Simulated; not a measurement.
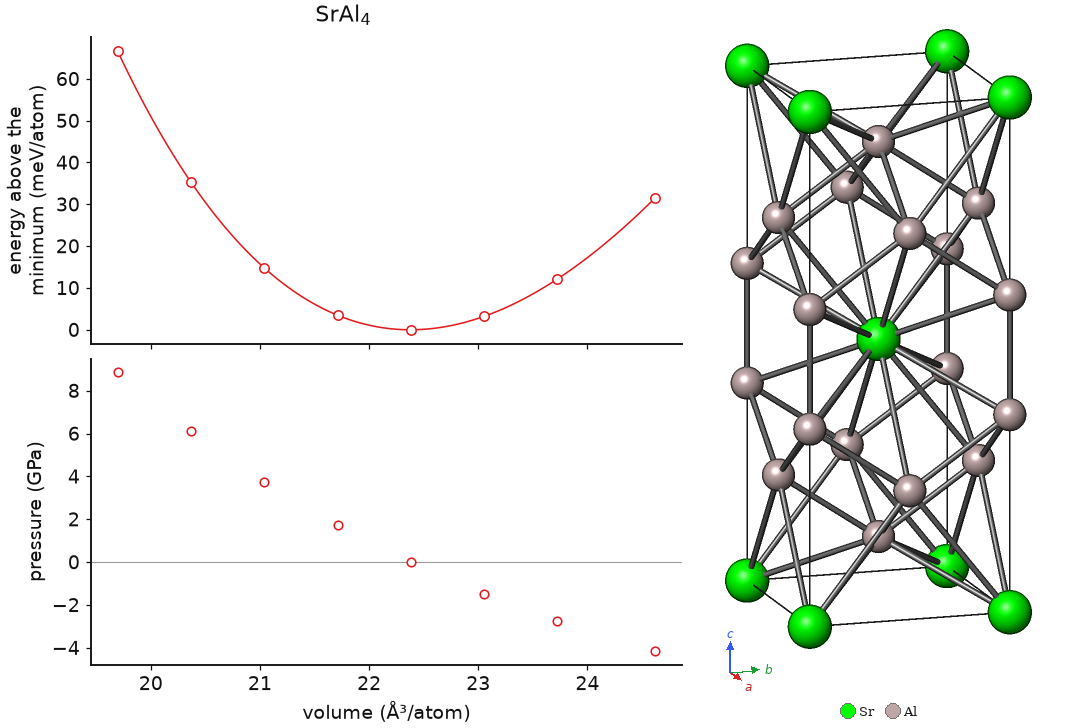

Plotted: energy above the minimum and pressure against volume for SrAl₄, space group I4/mmm (No. 139). The conventional cell is drawn beside the plot.

Cell as given: a = 6.452 Å, b = 6.452 Å, c = 6.452 Å, α = 139.57°, β = 139.57°, γ = 58.51°; 5 atoms.

How it was computed, with an electronic-structure code: third-order Birch-Murnaghan fit to density functional energies at scaled volumes of the given relaxed cell, shape and atoms relaxed at each volume (as far as symmetry leaves them free); energies count from the fitted minimum; plane waves with PAW datasets, Γ-centred k mesh. Level: PBE, no spin polarisation.

- wave cutoff: 420 eV
- k mesh: 12×12×12
- occupations: Gaussian
- smearing width: 0.1 eV

Tabulate the plotted points.

```tsv
volume (Å³/atom)	energy above the minimum (meV/atom)	pressure (GPa)
19.696	66.6	8.85
20.368	35.3	6.11
21.039	14.8	3.75
21.711	3.5	1.73
22.382	0.0	0.00
23.053	3.2	-1.47
23.725	12.1	-2.74
24.620	31.5	-4.15
```

Time and hardware: 8 of the runs behind this (inputs of 5 atoms) took 26 to 39 s of wall time each (median 34 s), on one thread of Intel Xeon 6975P-C (Granite Rapids). The hosts were shared with other jobs. The program was a development build.
